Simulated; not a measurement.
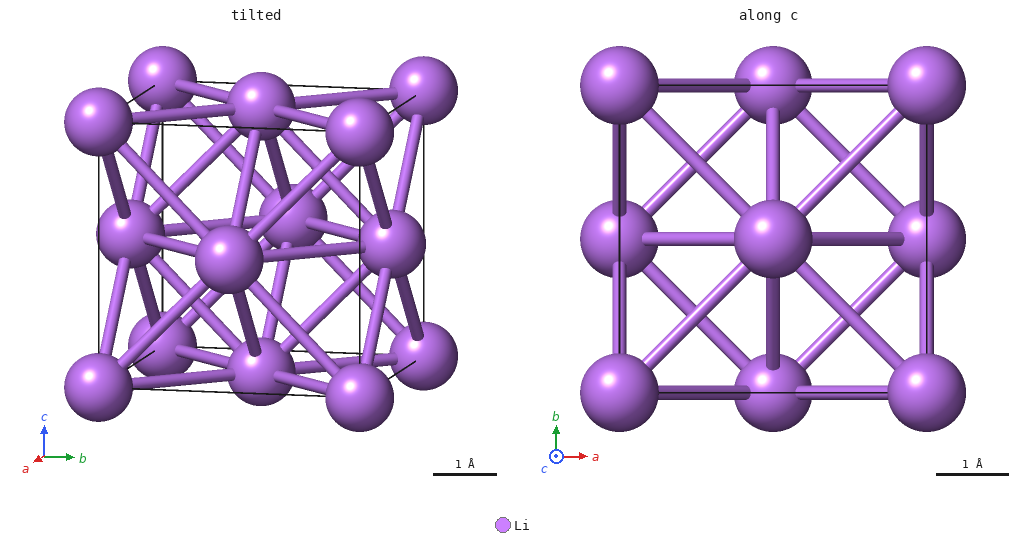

The figure gives a ball-and-stick picture of the atoms, viewed slightly off an axis and along the c axis. The box is the conventional unit cell; atoms on or close to its faces, edges and corners are drawn wherever they repeat.

Li, face-centred cubic (Cu type), space group Fm-3m (No. 225), a = 4.320 Å, b = 4.320 Å, c = 4.320 Å, α = 90.00°, β = 90.00°, γ = 90.00°. It goes back to a structure as deposited in the Crystallography Open Database. Earlier steps of the study may have refined or changed the cell and positions. A calculation with the program used it as input.

This one geometry was computed with an electronic-structure code (DFT, plane waves, PAW) at three levels of theory: r2SCAN, PBE and PBEsol.

### How does the band gap change with the level of theory?

All levels give a metal.

### Collect the results in a table.

| level | cutoff (eV) | k-mesh of the run's cell | gap (eV) | pressure (GPa) |
| --- | --- | --- | --- | --- |
| r2SCAN | 500 | 16×16×16 | metal | 0.5 |
| PBE | 420 | 16×16×16 | metal | 0.0 |
| PBEsol | 420 | 16×16×16 | metal | 0.0 |

Gaps are taken on the k-mesh or band path of each run.

Wall time of the runs: PBEsol single point, 40 s; PBE single point, 40 s; r2SCAN single point, 67 s. They ran on one thread of Arm Neoverse V2. Launch command: `dft run input.yaml --threads 1 --pin off --max-ram 2560MiB --backend cpu --events-out ev --progress --plain --runs-dir out`. This isn't a like-for-like benchmark. The hosts were shared, and the program was a development build.
